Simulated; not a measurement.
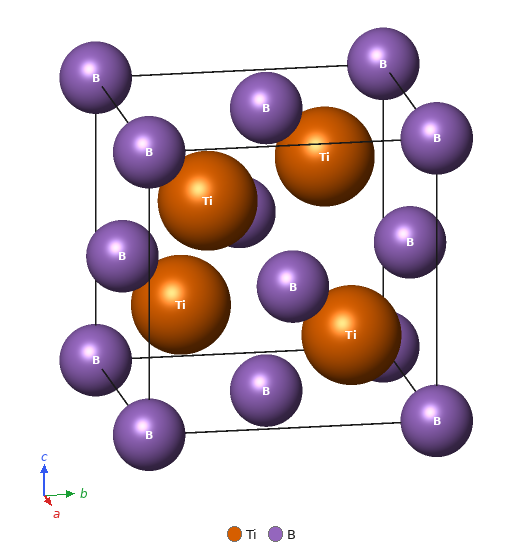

A spheres-only rendering, viewed slightly off an axis. The conventional unit cell is outlined; an atom on or near a face, edge or corner is repeated at each equivalent position.

### What ratio of elements does the structure have?

TiB. The cell holds 4 Ti, 4 B, counting shared atoms by their share.

### Which of the Bravais lattices applies?

Face-centred cubic.

### Give the prototype.

Zinc blende (sphalerite type).

Source of the structure: a structure as deposited in the Crystallography Open Database. It was relaxed with DFT LDA, scalar-relativistic, plane waves, PAW.

Time and hardware: the LDA cell relaxation behind this (2 atoms in its input) took 23 s on one thread (processor not recorded). The program was a development build.
